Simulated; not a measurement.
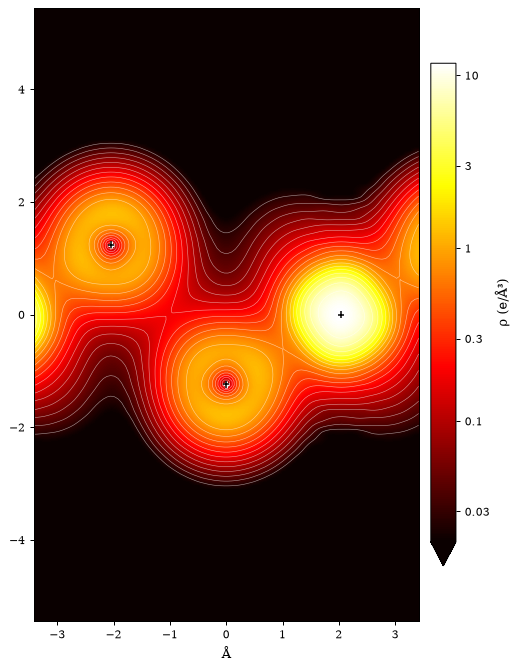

The valence pseudo-density on a plane through atoms (crosses mark nuclei in the plane).

All numbers below come from an electronic-structure code, DFT PBE+D3(BJ), scalar-relativistic, plane waves, PAW.

Candidates:
A. Hf₄Te₈CO (slab), a = 7.73 Å, b = 7.73 Å, c = 22.66 Å, α = 90.00°, β = 90.00°, γ = 120.00°. A point of a scan over the structure, not its minimum; not relaxed (largest force 1.8 eV/Å); PAW files of the earlier set (soft_1).
B. PtS₂ (slab), a = 3.54 Å, b = 3.54 Å, c = 30.83 Å, α = 90.00°, β = 90.00°, γ = 120.00°. PAW files of the earlier set (soft_1).

**Which candidate gave the map?**

Candidate B: PtS₂ on the (110) plane of the calculation cell, a cut from vacuum to vacuum, which holds S and Pt. Pt–S (2.39 Å): ρ is about 0.67 e/Å³ halfway.

Timing: of two timed runs behind this (inputs of 3 to 14 atoms), the shorter took 16 s of wall time and the longer 3.1 min, on 1 to 2 threads of Arm Neoverse V2 or Intel Xeon 6975P-C (Granite Rapids). The hosts were shared with other jobs. The program was a development build.
